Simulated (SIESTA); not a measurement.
# MnO2 (P-3m1) in SIESTA: notebook, part 3 of 3

SIESTA 5.4.2.

## (8) Single point, LDA, collinear spin, ferromagnetic start, 10.84 Å³/atom

Input file MnO2.fdf:

```
SystemName                      MnO2
SystemLabel                     MnO2
NumberOfSpecies                 2
NumberOfAtoms                   3
%block ChemicalSpeciesLabel
  1  25 Mn
  2   8 O
%endblock ChemicalSpeciesLabel

LatticeConstant                 1.0 Ang
%block LatticeVectors
     2.8565781804     0.0000000000     0.0000000000
    -1.4282890902     2.4738692722     0.0000000000
     0.0000000000     0.0000000000     4.6013740589
%endblock LatticeVectors
AtomicCoordinatesFormat         Fractional
%block AtomicCoordinatesAndAtomicSpecies
     0.0000000000     0.0000000000     0.5000000000  1  Mn
     0.3333333333     0.6666666667     0.7062925700  2  O
     0.6666666667     0.3333333333     0.2937074300  2  O
%endblock AtomicCoordinatesAndAtomicSpecies

%block kgrid.MonkhorstPack
    8   0   0  0.0
    0   8   0  0.0
    0   0   4  0.0
%endblock kgrid.MonkhorstPack
XC.Functional                   LDA
XC.Authors                      PW92
PAO.BasisSize                   DZP
PAO.EnergyShift                 0.003 Ry
Mesh.Cutoff                     800 Ry
Spin                            polarized
%block DM.InitSpin
    1   4.000
    2   0.000
    3   0.000
%endblock DM.InitSpin
OccupationFunction              FD
ElectronicTemperature           0.05 eV
MaxSCFIterations                200
SCF.MustConverge                false
SCF.Mixer.Method                Pulay
SCF.Mixer.Weight                0.1
SCF.Mixer.History               10
SCF.DM.Tolerance                5.0e-05
SCF.H.Tolerance                 1.0e-03 eV
WriteForces                     true
Charge.Mulliken                 end
%block PAO.Basis
  Mn 5
  n=3 0 2
    2.743 0.000
  n=4 0 2
    7.580 0.000
  n=3 1 2
    3.076 0.000
  n=4 1 1
    7.580
  n=3 2 2
    5.088 0.000
%endblock PAO.Basis
```

Launch:

```bash
> siesta < MnO2.fdf > MnO2.out 2>&1
```

It took 3.3 min on 1 thread of Intel Xeon at 2.50GHz (Skylake/Cascade Lake), shared host; peak memory 0.31 GiB.

The run converged. Its results:

| Quantity | Value |
| --- | --- |
| Free energy | -3858.5348 eV |
| Pressure | -5.9 GPa |
| Largest force | 0.115 eV/Å |
| Band gap on the k mesh | 0.38 eV, indirect (least direct gap 0.42 eV) |
| Net moment | 3.00 μB per cell |
| Site moments | Mn +2.88; O +0.06 μB |

Caveat: short orbitals over semicore shells can move pressures by several GPa; the basis of atomic orbitals isn't converged, which shifts pressures, moduli and gaps; a cell with one magnetic atom can't hold antiferromagnetic order, which such compounds often take.

## (9) Single point, LDA, collinear spin, ferromagnetic start, 11.06 Å³/atom

Edit MnO2.fdf of step 8 so:

```diff
@@ -11,5 +11,5 @@
 %block LatticeVectors
-     2.8565781804     0.0000000000     0.0000000000
-    -1.4282890902     2.4738692722     0.0000000000
-     0.0000000000     0.0000000000     4.6013740589
+     2.8754964680     0.0000000000     0.0000000000
+    -1.4377482340     2.4902529899     0.0000000000
+     0.0000000000     0.0000000000     4.6318476229
 %endblock LatticeVectors
```

Potentials or basis: PseudoDojo 0.4 standard (LDA files), DZP (energy shift 0.003 Ry; two zetas on semicore shells).

Launch:

```bash
> siesta < MnO2.fdf > MnO2.out 2>&1
```

Run time: 3 min. Hardware: 1 thread of Intel Xeon at 2.50GHz (Skylake/Cascade Lake), shared host; peak memory 0.31 GiB.

The run converged. Its results:

| Item | Value |
| --- | --- |
| Free energy | -3858.5031 eV |
| Pressure | -9.6 GPa |
| Largest force | 0.406 eV/Å |
| Band gap on the k mesh | 0.45 eV, indirect (least direct gap 0.50 eV) |
| Net moment | 3.00 μB per cell |
| Site moments | Mn +2.90; O +0.05 μB |

Caveat: short orbitals over semicore shells can move pressures by several GPa; the basis of atomic orbitals isn't converged, which shifts pressures, moduli and gaps; a cell with one magnetic atom can't hold antiferromagnetic order, which such compounds often take.

## (10) Single point, LDA, collinear spin, ferromagnetic start, 11.27 Å³/atom

Edit MnO2.fdf of step 9 so:

```diff
@@ -11,5 +11,5 @@
 %block LatticeVectors
-     2.8754964680     0.0000000000     0.0000000000
-    -1.4377482340     2.4902529899     0.0000000000
-     0.0000000000     0.0000000000     4.6318476229
+     2.8941690462     0.0000000000     0.0000000000
+    -1.4470845231     2.5064239170     0.0000000000
+     0.0000000000     0.0000000000     4.6619253983
 %endblock LatticeVectors
```

Launch:

```bash
> siesta < MnO2.fdf > MnO2.out 2>&1
```

Wall time 2.9 min (1 thread of Intel Xeon at 2.50GHz (Skylake/Cascade Lake), shared host); peak memory 0.31 GiB.

The run converged. Its results:

```
Free energy            : -3858.4572 eV
Pressure               : -12.9 GPa
Largest force          : 0.675 eV/Å
Band gap on the k mesh : 0.52 eV, indirect (least direct gap 0.57 eV)
Net moment             : 3.00 μB per cell
Site moments           : Mn +2.92; O +0.04 μB
```

Caveat: short orbitals over semicore shells can move pressures by several GPa; the basis of atomic orbitals isn't converged, which shifts pressures, moduli and gaps; a cell with one magnetic atom can't hold antiferromagnetic order, which such compounds often take.

## (11) Single point, LDA, collinear spin, ferromagnetic start, 11.49 Å³/atom

Edit MnO2.fdf of step 10 so:

```diff
@@ -11,5 +11,5 @@
 %block LatticeVectors
-     2.8941690462     0.0000000000     0.0000000000
-    -1.4470845231     2.5064239170     0.0000000000
-     0.0000000000     0.0000000000     4.6619253983
+     2.9126037410     0.0000000000     0.0000000000
+    -1.4563018705     2.5223888309     0.0000000000
+     0.0000000000     0.0000000000     4.6916199912
 %endblock LatticeVectors
```

Launch:

```bash
> siesta < MnO2.fdf > MnO2.out 2>&1
```

Run time: 2.6 min. Hardware: 1 thread of Intel Xeon at 2.50GHz (Skylake/Cascade Lake), shared host; peak memory 0.31 GiB.

The run converged. Its results:

```
Free energy            : -3858.3987 eV
Pressure               : -15.8 GPa
Largest force          : 0.920 eV/Å
Band gap on the k mesh : 0.58 eV, indirect (least direct gap 0.64 eV)
Net moment             : 3.00 μB per cell
Site moments           : Mn +2.95; O +0.03 μB
```

Caveat: short orbitals over semicore shells can move pressures by several GPa; the basis of atomic orbitals isn't converged, which shifts pressures, moduli and gaps; a cell with one magnetic atom can't hold antiferromagnetic order, which such compounds often take.

## (12) Equation of state, LDA, collinear spin, ferromagnetic start

Potentials or basis: PseudoDojo 0.4 standard (LDA files), DZP (energy shift 0.003 Ry; two zetas on semicore shells).

No new run: the results of the series are fitted here.

What came out:

```
Equilibrium volume                        : 10.54 Å³/atom
Bulk modulus at fixed shape and positions : 223 GPa
Pressure derivative of the bulk modulus   : 4.5
```

Energy against volume, from the lowest point:
| volume (Å³/atom) | energy (meV/atom) |
| --- | --- |
| 10.189 | 8.03 |
| 10.405 | 0.72 |
| 10.622 | 0.00 |
| 10.839 | 5.23 |
| 11.056 | 15.80 |
| 11.273 | 31.11 |
| 11.489 | 50.60 |

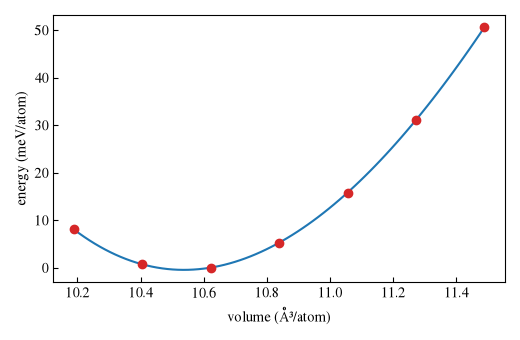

Energy against volume with the fitted curve.

Caveat: short orbitals over semicore shells can move pressures by several GPa; the cell was scaled at fixed shape and fractional positions, which overstates the stiffness of a crystal with free parameters, most of all of layers and chains; the basis of atomic orbitals isn't converged, which shifts pressures, moduli and gaps.

## (13) Summary

| task | level | potentials or basis | k mesh | gap on the mesh (eV) | pressure (GPa) | moment (μB) | largest force (eV/Å) |
| --- | --- | --- | --- | --- | --- | --- | --- |
| band structure | PBE | PseudoDojo 0.4 standard (PBE files), DZP (energy shift 0.003 Ry; two zetas on semicore shells) | 11 × 11 × 6 | 0.85 | 7.5 | 3.00 | 0.63 |
| band structure | LDA | PseudoDojo 0.4 standard (LDA files), DZP (energy shift 0.003 Ry; two zetas on semicore shells) | 11 × 11 × 6 | 0.38 | -5.9 | 3.00 | 0.11 |
| band structure | PBEsol | PseudoDojo 0.4 standard (PBEsol files), DZP (energy shift 0.003 Ry; two zetas on semicore shells) | 11 × 11 × 6 | 0.69 | 0.5 | 3.00 | 0.25 |
| equation of state | LDA | PseudoDojo 0.4 standard (LDA files), DZP (energy shift 0.003 Ry; two zetas on semicore shells) | 8 × 8 × 4 | - | - | - | - |

Alike in all rows: spin collinear, ferromagnetic start; cell as given; smearing fermi-dirac 0.05 eV; grid cutoff 800 Ry; energy shift 0.003 Ry.

Caveats: short orbitals over semicore shells can move pressures by several GPa; the basis of atomic orbitals isn't converged, which shifts pressures, moduli and gaps; a cell with one magnetic atom can't hold antiferromagnetic order, which such compounds often take (some runs); the cell was scaled at fixed shape and fractional positions, which overstates the stiffness of a crystal with free parameters, most of all of layers and chains (some runs).

Absolute energies hang on the potentials; compare differences alone.
